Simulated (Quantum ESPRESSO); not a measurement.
System: rocksalt NaCl, space group Fm-3m, 2 atoms in the primitive cell; unstrained, cubic a = 5.588 Å. The cell is sheared in the xy plane (tensor component εxy = 0.5 times the value listed). The atoms are relaxed in each cell. Points keep the names of the unstrained cell; those that the strain makes unlike carry their directions on the cubic axes x, y, z. Level of theory: PBE, SSSP 1.3 efficiency PBE, no spin polarisation, no spin-orbit coupling, 8×8×8 k mesh, 748 eV cutoff, Fermi-Dirac smearing of 0.05 eV; code Quantum ESPRESSO.

At 0 % the lowest conduction levels at the points plotted lie 5.21 eV (Γ), 7.31 eV (L [11−1]/[111]) and 7.31 eV (L [1−1−1]/[1−11]) above the valence top at Γ.

Q: How does each level move from −4 % to +4 %?

A: Γ goes from 5.13 through a maximum of 5.21 eV near 0 % to 5.13 eV, L [11−1]/[111] goes from 7.18 through a maximum of 7.31 eV near 0 % to 7.28 eV and L [1−1−1]/[1−11] goes from 7.28 through a maximum of 7.31 eV near 0 % to 7.18 eV. Unstrained, the L points are equivalent. At −4 % the lowest conduction level is 7.18 eV at L [11−1]/[111] and 7.28 eV at L [1−1−1]/[1−11] above the valence top, a splitting of 0.10 eV, or 24 meV for each 1 % of strain on average. The lowest is the one at Γ, over the whole range, so among these points the gap stays direct.

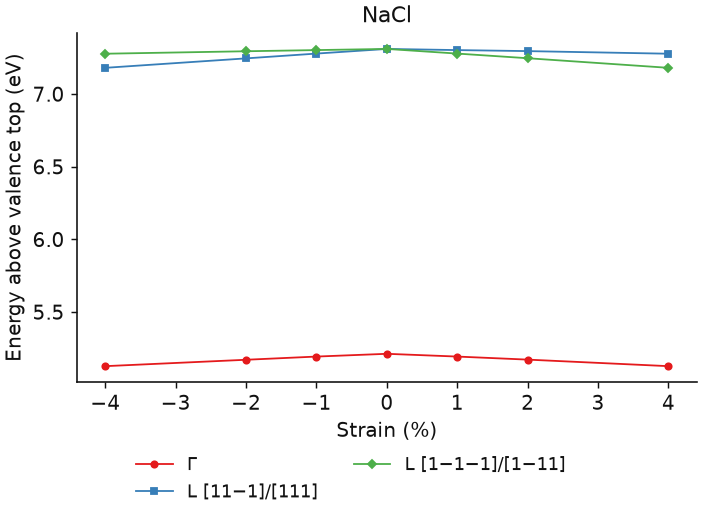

Lowest conduction level at each named k point, counted from the valence-band top at Γ.

```csv
strain,Γ (eV),L [11−1]/[111] (eV),L [1−1−1]/[1−11] (eV)
−4 %,5.13,7.18,7.28
−2 %,5.17,7.25,7.29
−1 %,5.19,7.28,7.30
0 %,5.21,7.31,7.31
+1 %,5.19,7.30,7.28
+2 %,5.17,7.30,7.25
+4 %,5.13,7.28,7.18
```

The strain splits the threefold valence top at Γ, and levels count from its highest part. The relaxation stopped at its first step, so nothing moved. LDA, GGA and most meta-GGA functionals understate gaps. The usual form of NaCl is rocksalt.

Cost: 7 timed runs behind this (PBE relaxation; inputs of 2 atoms) took 22 to 56 s of wall time each (median 55 s), on one thread of Arm Neoverse V1. Launch command: `OMP_NUM_THREADS=1 pw.x -in pw.in > pw.out`. The hosts were shared with other jobs, which can slow a run. Quantum ESPRESSO was version 7.5.
